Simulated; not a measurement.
Input file:

```
crystal:
  lattice:
    - [1.8494072937, 1.0677557989, 8.8397661702]
    - [-1.8494072937, 1.0677557989, 8.8397661702]
    - [0.0, -2.1355115978, 8.8397661702]
  atoms:
    - { symbol: "Y", position: [0.77887555, 0.77887555, 0.77887555] }
    - { symbol: "Y", position: [0.22112445, 0.22112445, 0.22112445] }
    - { symbol: "Y", position: [0.0, 0.0, 0.0] }
hamiltonian:
  xc: pbe
  pseudopotentials: { kind: paw }
kpoints:
  mp_grid: { grid: [9, 9, 9] }
scf:
  occupations: { method: fermi_dirac, width: 0.05 }
output:
  forces: true
  stress: true
  eigenvalues: true
  write_density: true
  write_potential: true
  elf: true
  volumetric_format: npy
```

Run with:

```sh
dft run input.yaml --threads 2 --pin off --max-ram 5120MiB --backend cpu --events-out ev --progress --plain --runs-dir out
```

Below, planes, directions and counts refer to the conventional cell (a = 3.70 Å, b = 3.70 Å, c = 26.52 Å, α = 90.00°, β = 90.00°, γ = 120.00°).

Space group R-3m; a cell that goes back to a database of computed crystals (as listed there, or changed since), not necessarily the ambient phase; computed pressure about −2 GPa in this cell.

Method: Kohn-Sham DFT of a periodic cell, PBE, built-in PAW.

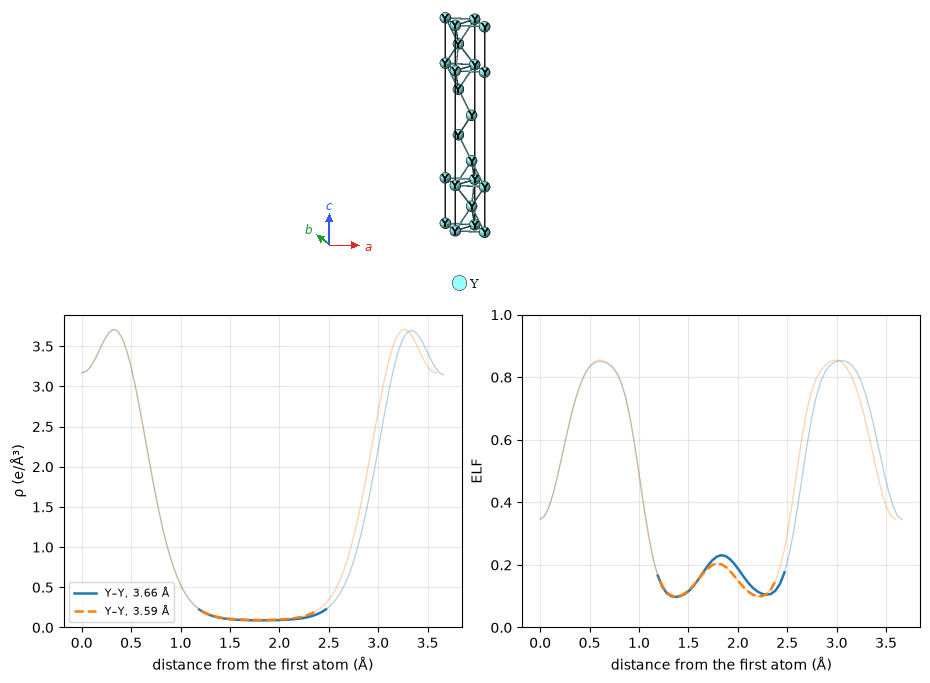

Y. Valence pseudo-density and ELF along straight lines between neighbouring atoms. Thin, pale parts lie inside the atomic spheres. The structure is drawn too.

Core electrons are frozen (PAW), and the valence fields are smoothed inside the atomic spheres.

What can be read from the curves?

Answer. Y–Y (3.66 Å): ρ is about 0.09 e/Å³ halfway; the ELF is about 0.25 at the midpoint: no localised pair shows between them.
Y–Y (3.59 Å): ρ is about 0.09 e/Å³ halfway; the ELF is about 0.20 at the midpoint; no localised pair shows between them.

Run time: the PBE single point behind this (3 atoms in its input) took 5.4 s of wall time on 2 threads of Arm Neoverse V2, with a peak memory of 0.44 GiB. The host was shared with other jobs. The program was a development build.
